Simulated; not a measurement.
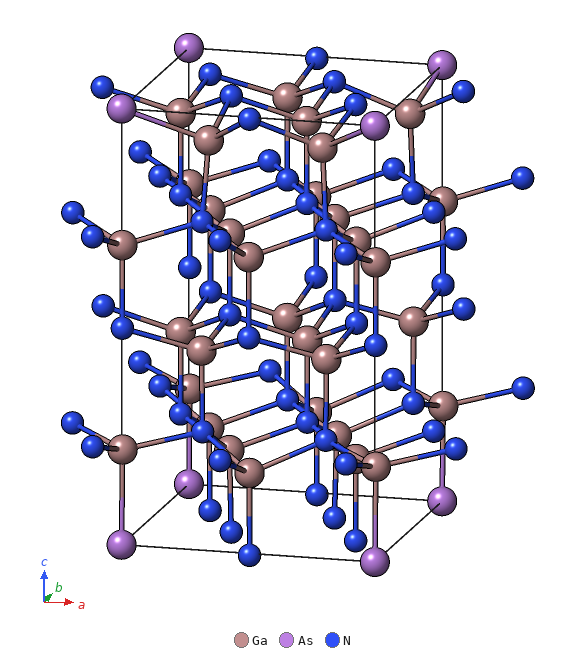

Drawn in the ball-and-stick manner and seen slightly off an axis. The parallelepiped is the cell (the run's own, in a reduced setting). Some atoms of the next cells are drawn as well.

The box has a = 6.36 Å, b = 8.41 Å, c = 10.33 Å, α = 90.00°, β = 90.00°, γ = 100.89°.

Bonds shown: As–Ga up to 3.13 Å, Ga–N up to 2.43 Å (cut-off distances).

The composition is Ga$_{24}$AsN$_{23}$.

Q: What surrounds each N atom?

A: Each N has four Ga in a distorted tetrahedral arrangement at about 1.9 to 2.0 Å.

Q: Is the bonded network molecular, chain-like, layered or three-dimensional?

A: The bonds build a three-dimensional framework.

Origin of the cell: a structure as deposited in the Crystallography Open Database, repeated into a supercell with a point defect put in. The atoms were relaxed in a fixed cell with DFT, PBE, plane-wave PAW, scalar-relativistic.

At this level of theory the run's own cell isn't at rest (compressed, at 14 GPa), so its distances can differ from those at equilibrium, the more so the softer the solid.

The run behind this (48 atoms in its input) took 7.4 min (wall time) on 4 threads of Arm Neoverse V1, with a peak memory of 4.3 GiB. Command: `dft run input.yaml --threads 4 --pin off --max-ram 8192MiB --backend cpu --events-out ev --progress --plain --runs-dir out`. The host was shared, and the program was a development build.
